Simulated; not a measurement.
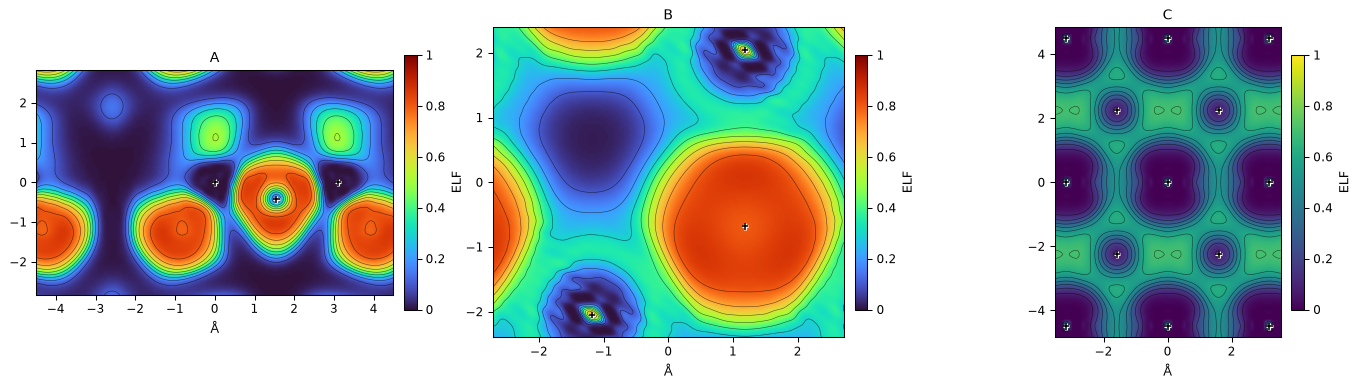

The electron localisation function of 3 systems, each on a plane through atoms (crosses mark nuclei in the plane).

All numbers below come from Kohn-Sham DFT of a periodic cell, PBE, all-electron PAW datasets made for the crystal.

System 1: InAs, the (001) plane of the conventional cell. Space group P-6m2; a generated structure, not necessarily the stable one; computed pressure about 2 GPa in this cell.

System 2: SiO₂, the (010) plane of the conventional cell. Space group Ama2; a structure from a database of computed crystals, not necessarily the ambient phase; computed pressure about 4 GPa in this cell.

System 3: TiAl, the (101) plane of the conventional cell. Space group Pm-3m; a structure from a database of computed crystals, not necessarily the ambient phase.

Which map belongs to which system?

Answer. Panel A is system 2, SiO₂: the plane holds Si and O. Si–O (1.61 Å): the ELF peaks at about 0.85 between the atoms; a polar covalent bond. Panel B is system 1, InAs: the plane holds In and As. In–As (2.73 Å): the ELF is about 0.55 at the midpoint. Panel C is system 3, TiAl: the plane holds Ti and Al. Ti–Al (2.75 Å): the ELF is about 0.35 at the midpoint.

Time and hardware: 3 timed runs behind this (inputs of 2 to 12 atoms) needed 12 to 38 s of wall time each, on 1 to 8 threads of Intel Xeon Platinum 8259CL (Skylake/Cascade Lake) or Intel Xeon at 2.5 GHz (Skylake/Cascade Lake). For example: PBE single point, 12 s on one thread. The hosts were shared with other jobs. The program was a development build.
